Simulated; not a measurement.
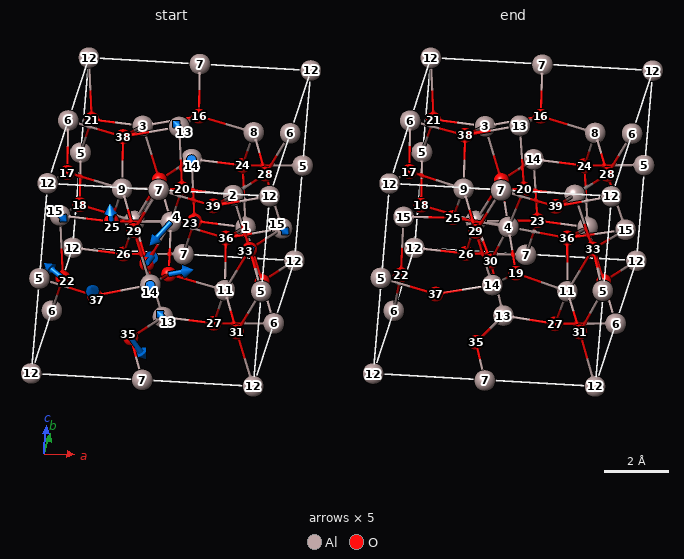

The structure of a defect cell of composition Al₅O₈ before (left) and after (right) a relaxation, at one scale. The blue arrows give the displacements, magnified 5 times.

A ball-and-stick model of the cell of the calculation (origin shifted), seen from a free direction.

Computed with DFT PBEsol, scalar-relativistic, plane waves, PAW. Settings: plane-wave cutoff 420 eV; k-point mesh 2 × 2 × 2; occupations gaussian; smearing width 0.02 eV; mesh shifted by (0.5, 0.5, 0.5); collinear spin; atoms relaxed in a fixed cell; force threshold 0.03 eV/Å; at most 40 steps.

> Summarise the run.

After 5 accepted moves (6 points after the start) the energy has fallen by 1.363 eV per cell of the calculation. Largest force component: 2.2 eV/Å at the start, 0.01 eV/Å at the end. 1 step only repeated the SCF at the same geometry. The largest move is that of an Al atom, 0.21 Å along [−1 −1 −1]. By element the largest moves are Al 0.21 Å, O 0.20 Å. The cell stays as it was. Near-neighbour distances that change, for instance: Al–O 2.006 → 1.877 Å, Al–O 1.917 → 1.798 Å, Al–O 1.975 → 1.859 Å, Al–O 1.985 → 1.877 Å. Among the angles between lasting bonds that change: O–Al–O 77.3° → 92.8°, O–Al–O 78.9° → 92.8°, O–Al–O 163.0° → 176.8°.

Limits of the set-up: the periodic images lie only 7.0 Å apart, so the values are limited by the cell's size.

The PBEsol relaxation behind this (39 atoms in its input) needed 1.8 min of wall time on 8 threads of Arm Neoverse V1, with a peak memory of 1.8 GiB. Command: `dft run input.yaml --threads 8 --pin off --max-ram 16384MiB --backend cpu --events-out ev --progress --plain --runs-dir out`. The host was shared with other jobs. The program was a development build.
